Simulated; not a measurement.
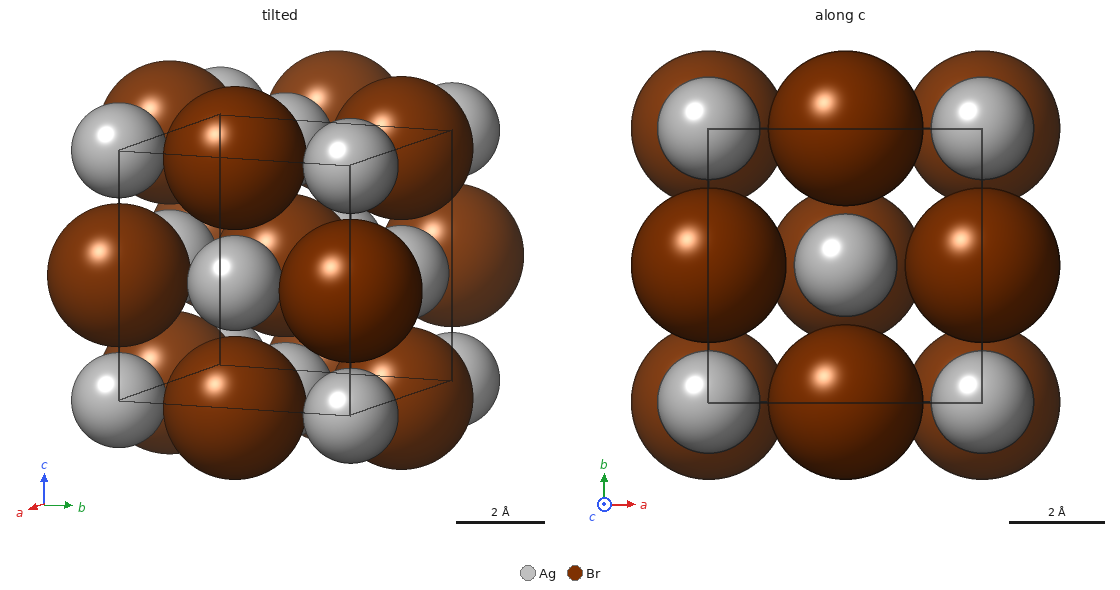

The figure gives a space-filling picture of the atoms, viewed slightly off an axis and along the c axis. The parallelepiped is the conventional unit cell. Cell: a = 5.79 Å, b = 5.79 Å, c = 5.79 Å, α = 90.00°, β = 90.00°, γ = 90.00°.

Where the cell comes from: a structure as deposited in the Crystallography Open Database, scaled to 101.0 % of the listed volume. No relaxation was applied. An electronic-structure calculation with the program was run on it.

**Characterise what is shown.**

Formula: AgBr. It belongs to space group Fm-3m (No. 225) and has a face-centred cubic lattice. Among the common structure types it is rock salt (NaCl type). The cell holds 8 atoms (4 Ag, 4 Br), Z = 4. The coordination shell of Ag holds six Br in an octahedral arrangement at about 2.9 Å. About every Br there are six Ag in an octahedral arrangement at about 2.9 Å.

Setup: DFT, PAW plane waves, r2SCAN; 500 eV cutoff, k-points about 0.23 Å⁻¹ apart, cold smearing of 0.15 eV, no spin polarisation.

**Is it conducting or gapped at this level?**

A semiconductor at this level, with a gap of 1.29 eV on the k-mesh.

**What net charge does each kind of atom have (Bader)?**

Ag +0.54 e; Br -0.54 e.

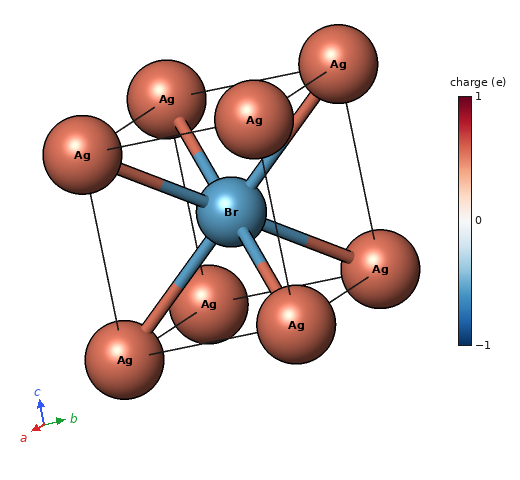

The atoms coloured by those charges. The run's cell of 2 atoms is drawn, so axes and origin can differ from the first picture.

**Is the geometry at rest?**

Yes. All forces vanish to within 0.01 eV/Å. The pressure is -0.2 GPa, so the cell would contract.

Run time: the run behind this (2 atoms in its input) took 13 s of wall time on one thread (processor not recorded). The program was a development build.
